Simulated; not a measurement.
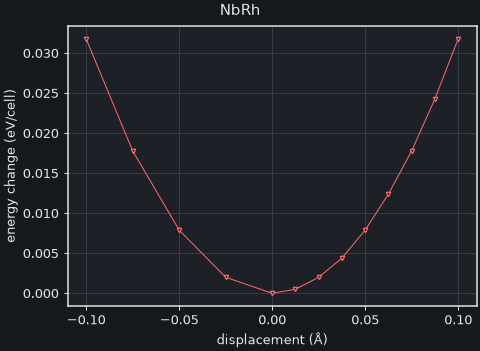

Plotted: energy change against displacement for NbRh, space group P4/mmm (No. 123).

The given structure:
```
CELL_PARAMETERS angstrom
2.84200 0.00000 0.00000
0.00000 2.84200 0.00000
0.00000 0.00000 3.80900
ATOMIC_POSITIONS crystal
Nb 0.00000 0.00000 0.00000
Rh 0.50000 0.50000 0.50000
```

Method: all atoms of one element of a crystal moved along a line, all else fixed, by plane-wave density functional theory with PAW datasets, free energies less that of the undisturbed cell, pressure positive in compression; scalar-relativistic. Level: PBEsol, no spin polarisation.

- wave cutoff: 420 eV
- k mesh: 16×16×12
- occupations: Gaussian
- smearing width: 0.15 eV
- k shift: (0, 0, 0) (mesh steps)
- start: as given
- moved element: Nb
- direction: (−0.5132, −0.5132, −0.6879) (Cartesian unit vector)

The points at displacement −0.075, −0.025, 0.05 and 0.1 follow from computed ones by symmetry.

From this curve and the settings, what does the calculation give for the force along the direction (sum over moved atoms) and pressure at the same points?

The force along the direction (sum over moved atoms) falls from 0.64 eV/Å at displacement −0.1000 Å to −0.64 eV/Å at 0.1000 Å, and changes sign near 0.000 Å. The pressure goes from 0.011 GPa at displacement −0.1000 Å to 0.011 GPa at 0.1000 Å, not monotonically, with a low of −0.749 GPa at 0.0000 Å.

```tsv
displacement (Å)	force along the direction (sum over moved atoms) (eV/Å)	pressure (GPa)
-0.1000	0.64	0.011
-0.0750	0.48	-0.323
-0.0500	0.32	-0.560
-0.0250	0.16	-0.701
0.0000	0.00	-0.749
0.0125	-0.08	-0.737
0.0250	-0.16	-0.701
0.0375	-0.24	-0.642
0.0500	-0.32	-0.560
0.0625	-0.40	-0.453
0.0750	-0.48	-0.323
0.0875	-0.56	-0.168
0.1000	-0.64	0.011
```

Keep in mind: reference crystal is not relaxed.

Timing: 9 of the runs behind this (PBEsol single point; inputs of 2 atoms) took 7.9 to 72 s of wall time each (median 47 s), on one thread of Arm Neoverse V1 or Intel Xeon Platinum 8488C (Sapphire Rapids). Launch command: `dft run input.yaml --threads 1 --pin off --max-ram 2560MiB --backend cpu --events-out ev --progress --plain --runs-dir out`. The hosts were shared, so the times are rough. The program was a development build.
